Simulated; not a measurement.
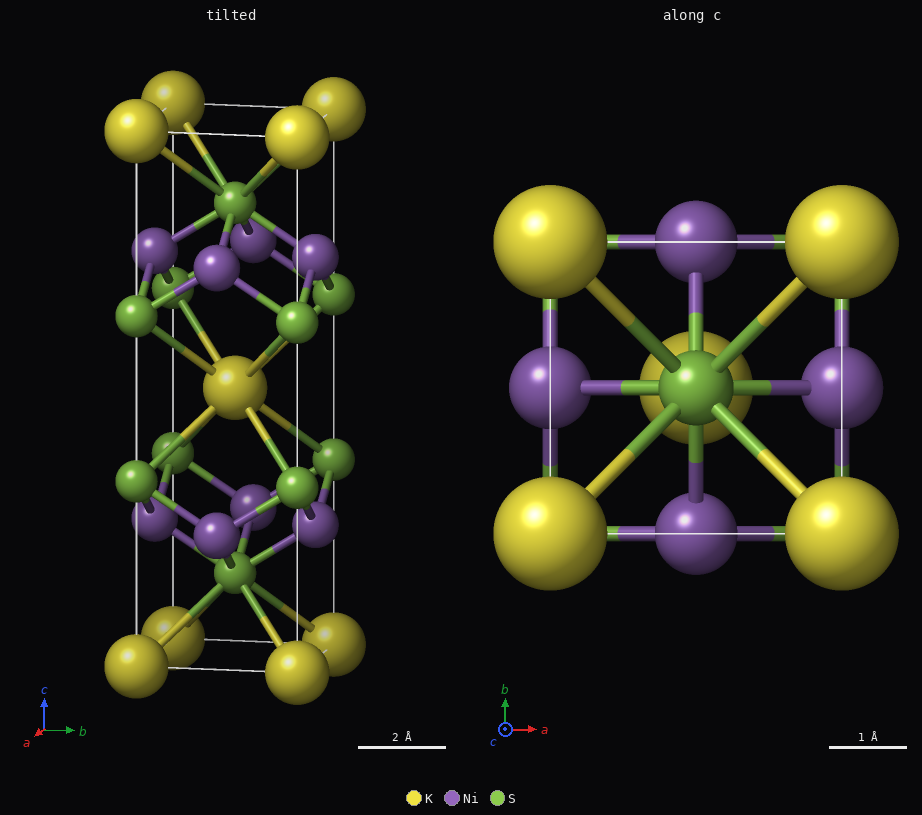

Ball-and-stick model, viewed slightly off an axis and along the c axis. Atoms at the boundary of the conventional unit cell (the box) are drawn once for each face, edge or corner they touch.

KNi₂S₂, ThCr₂Si₂ type, space group I4/mmm (No. 139), a = 3.825 Å, b = 3.825 Å, c = 12.616 Å, α = 90.00°, β = 90.00°, γ = 90.00°. Origin of the cell: a structure as deposited in the Crystallography Open Database. Earlier steps of the study, as a rule a relaxation of our own, may have changed the cell and positions, so they can lie some per cent off the listed ones. The program was used for an electronic-structure calculation on it.

This one geometry was computed with an electronic-structure code (DFT, plane waves, PAW) at four levels of theory: PBEsol, LDA, PBE with spin-orbit coupling and r2SCAN.

Q: Which level gives the highest pressure at this volume, and what does that say about its equilibrium volume?

A: Highest: PBE with spin-orbit coupling (0.0 GPa) and r2SCAN (-0.4 GPa), which points to the largest equilibrium volume. Lowest, with the smallest volume: LDA (-7.4 GPa). Levels within 0.5 GPa of each other can't be told apart.

Q: How does the band gap change with the level of theory?

A: All levels give a metal.

Q: Collect the results in a table.

A:
| level | cutoff (eV) | k-mesh of the run's cell | gap (eV) | pressure (GPa) | absolute moment (μB/atom) |
| --- | --- | --- | --- | --- | --- |
| PBEsol | 420 | 10×10×10 | metal | -4.2 | 0.17 |
| LDA | 420 | 10×10×10 | metal | -7.4 | 0.07 |
| PBE with spin-orbit coupling | 420 | 10×10×10 | metal | 0.0 | 0.22 |
| r2SCAN | 500 | 10×10×10 | metal | -0.4 | 0.50 |

Gaps are taken on the k-mesh or band path of each run.

Wall times with 5 atoms in the input: PBEsol single point, 12 s; LDA single point, 15 s; r2SCAN single point, 60 s; PBE single point with spin-orbit coupling, 1.8 min. They ran on 4 threads of Arm Neoverse V2. Launch command: `dft run input.yaml --threads 4 --pin off --max-ram 7168MiB --backend cpu --events-out ev --progress --plain --runs-dir out`. Each time covers all that its run computed. The hosts were shared with other jobs. The program was a development build.
